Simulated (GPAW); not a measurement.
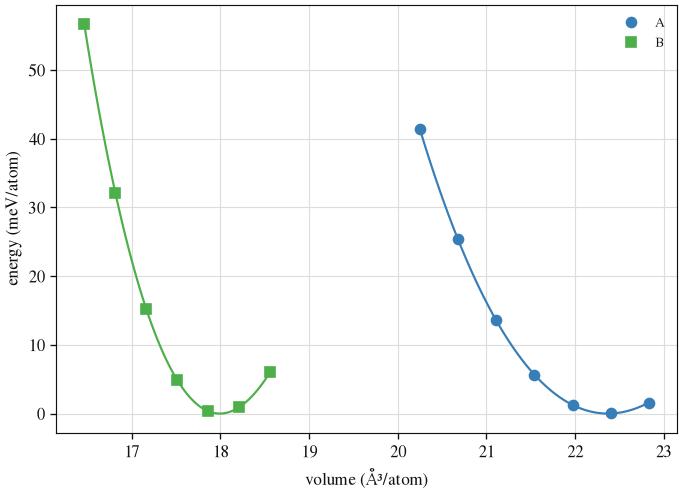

The figure compares two calculations of the energy against volume, each curve from its own zero. The first is for InPd, space group Pm-3m (No. 221).

The cell holds 2 atoms.

How it was computed, with GPAW 26.7.0: PAW DFT in plane waves, on a grid or in atomic orbitals, no spin polarisation; energies at scaled volumes of the given cell, shape and fractions fixed, counted from the fit's minimum, third-order Birch-Murnaghan fit. Level: PBE.

k mesh 8×8×8; occupations Fermi–Dirac; smearing width 0.05 eV; potentials GPAW PAW data sets (gpaw data 1.2.1); wave cutoff 600 eV; program settings basis pw.

In the second, In is replaced by Ca on all its sites, which gives CaPd in the same structure.

Which of A and B is the second calculation, and what did the change do?

A. The equilibrium volume rises from 17.99 to 22.37 Å³/atom (+24 %) and the bulk modulus falls from 115 to 55 GPa (−52 %).

V0 and the bulk modulus come from third-order Birch–Murnaghan fits.

Time and hardware: of two timed runs behind this (PBE equation of state; inputs of 2 atoms), the shorter took 91 s of wall time and the longer 1.9 min, on one thread of Arm Neoverse V2. The hosts were shared with other jobs, which can slow a run.
